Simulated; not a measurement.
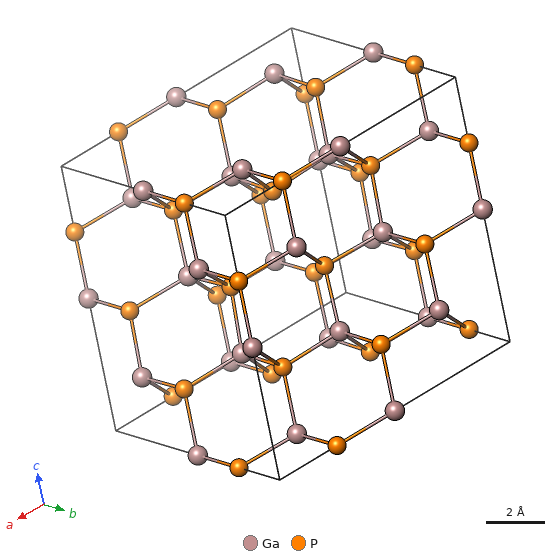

This ball-and-stick model is shown from a general direction. The supercell is outlined; an atom on or near a face, edge or corner is repeated at each equivalent position. The host is GaP, in a cell of 32 sites, and the cell is neutral.

Spot the defect.

Answer. A gallium vacancy. Around the empty site lie four P at about 2.2 Å.

Calculation details: DFT PBEsol, scalar-relativistic, plane waves, PAW; a basis cut at 420 eV, Brillouin-zone sampling on a 2×2×2 mesh, Gaussian smearing of 0.02 eV, collinear spins.

Is there a net spin in the supercell?

Answer. Yes, a net moment of 1.5 μB per cell in this solution, though bands are partly filled on the k-mesh, so it needn't be a moment of the defect.

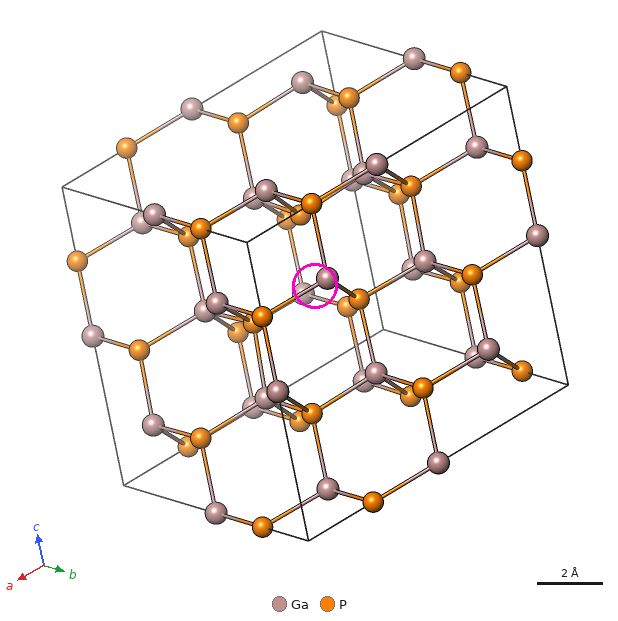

The same cell with a ring at the defect's site.

The atoms were relaxed in the host's cell with DFT PBEsol, scalar-relativistic, plane waves, PAW.

Cost: the PBEsol relaxation behind this (31 atoms in its input) needed 1.8 min (wall time) on 8 threads of Arm Neoverse V2, with a peak memory of 3.8 GiB. The machine was shared, and the program was a development build.
